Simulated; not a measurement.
Input file:

```
crystal:
  lattice:
    - [4.112035046, 4.112035046, -4.112035046]
    - [-4.112035046, -4.112035046, -4.112035046]
    - [-4.112035046, 4.112035046, 4.112035046]
  atoms:
    - { symbol: Sn, position: [0.5, 0.5, 0.0] }
    - { symbol: Ti, position: [0.75, 0.25, 0.0] }
    - { symbol: Ti, position: [0.75, 0.75, 0.5] }
    - { symbol: Ti, position: [0.0, 0.75, 0.25] }
    - { symbol: Ti, position: [0.25, 0.5, 0.25] }
    - { symbol: Ti, position: [0.5, 0.25, 0.25] }
    - { symbol: Ti, position: [0.75, 0.0, 0.25] }
    - { symbol: Ti, position: [0.0, 0.0, 0.0] }
    - { symbol: Ti, position: [0.5, 0.75, 0.75] }
    - { symbol: Ti, position: [0.75, 0.5, 0.75] }
    - { symbol: Ti, position: [0.0, 0.5, 0.5] }
    - { symbol: Ti, position: [0.25, 0.25, 0.5] }
    - { symbol: Ti, position: [0.5, 0.0, 0.5] }
    - { symbol: Ti, position: [0.0, 0.25, 0.75] }
    - { symbol: Ti, position: [0.25, 0.0, 0.75] }
basis:
  ecutwfc: 420
  xc_grid: 2
kpoints:
  mp_grid: { grid: [4, 4, 4], shift: [0.5, 0.5, 0.5] }
hamiltonian:
  xc: pbe
scf:
  occupations: { method: gaussian, width: 0.1 }
output:
  forces: true
  stress: false
  eigenvalues: true
  write_density: true
  write_potential: true
  elf: true
  volumetric_format: npy
relax:
  adjacent_minimum: "off"
  f_tol: 0.02
  max_steps: 60
```

Launched as:

```sh
dft run input.yaml --threads 4 --pin off --max-ram 10240MiB --backend cpu --events-out ev --progress --plain --runs-dir out
```

The fields are those of the run's last geometry, not of the input's.

Computed without spin polarisation.

The calculation used DFT PBE, scalar-relativistic, plane waves, PAW.

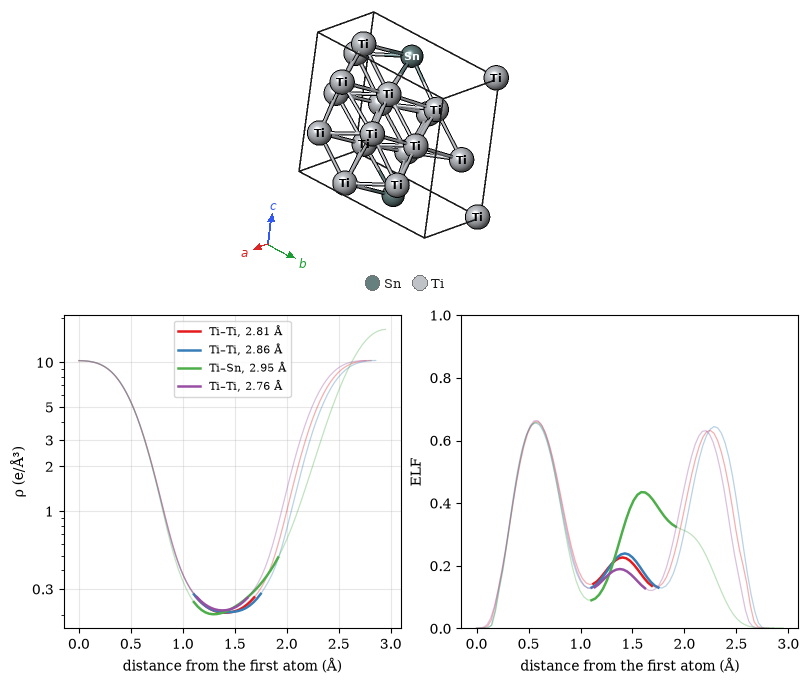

Ti14Sn (cell with a defect). Valence charge density (pseudo) and ELF along straight lines between neighbouring atoms. Thin, pale parts lie inside the atomic spheres. The structure is drawn too.

Core electrons are frozen (PAW), and the valence fields are smoothed inside the atomic spheres.

What can be read from the curves?

Ti–Ti (2.81 Å): ρ at the midpoint is about 0.21 e/Å³; the ELF is about 0.25 at the midpoint; no shared electron pair shows on this line.
Ti–Ti (2.86 Å): ρ at the midpoint is about 0.21 e/Å³; the ELF is about 0.25 at the midpoint; no shared electron pair shows on this line.
Ti–Sn (2.95 Å): ρ is about 0.22 e/Å³ halfway; the ELF is about 0.40 at the midpoint.
Ti–Ti (2.76 Å): ρ is about 0.22 e/Å³ halfway; the ELF is about 0.20 at the midpoint (no localised pair shows between them).

The PBE relaxation behind this (15 atoms in its input) took 2.6 min of wall time on 4 threads of Arm Neoverse V2, with a peak memory of 1.1 GiB. The host was shared, and the program was a development build.
